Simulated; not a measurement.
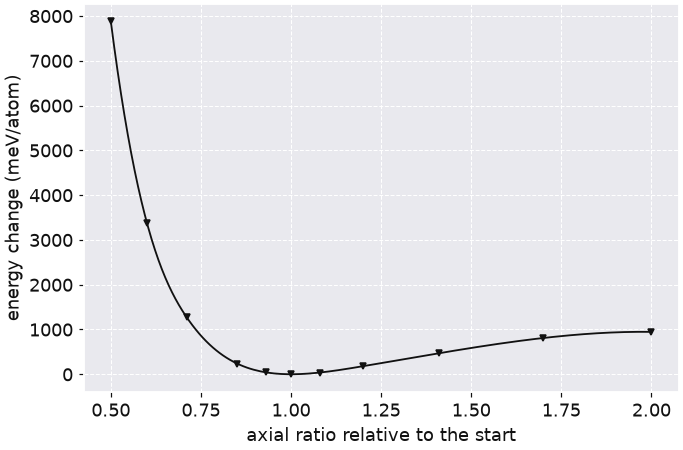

The plot gives the computed energy change against relative axial ratio.

How it was computed, with an electronic-structure code: deformation of a crystal at fixed volume, lengths along the axis scaled against those across it, fractional coordinates fixed, by plane-wave density functional theory with PAW datasets, free energies less that of the undisturbed cell, pressure positive in compression; scalar-relativistic. Level: PBEsol, no spin polarisation.

For which of these solids was it computed?
A. Sn, Im-3m (No. 229), 27.2 Å³/atom, path trigonal
B. AlRu, Pm-3m (No. 221), 13.4 Å³/atom, path trigonal
C. Au, Im-3m (No. 229), 18.2 Å³/atom, path trigonal

Answer. B, AlRu: energy change from 0 meV/atom to 7879 meV/atom. The others give: Sn, energy change from 0 meV/atom to 4307 meV/atom; Au, energy change from 0 meV/atom to 11319 meV/atom.

For AlRu, limits of the calculation: atoms far too close at some points of the scan; reference crystal is not relaxed.

For Au, limits of the calculation: atoms far too close at some points of the scan; reference crystal is not relaxed.

For Sn, limits of the calculation: reference crystal is not relaxed.

Timing: 33 of the runs behind this (PBEsol single point) took 2.7 to 38 s of wall time each (median 24 s), on one thread of various Arm Neoverse and Intel Xeon processors. Launch command: `dft run input.yaml --threads 1 --pin off --max-ram 2560MiB --backend cpu --events-out ev --progress --plain --runs-dir out`. The hosts were shared, and the program was a development build.
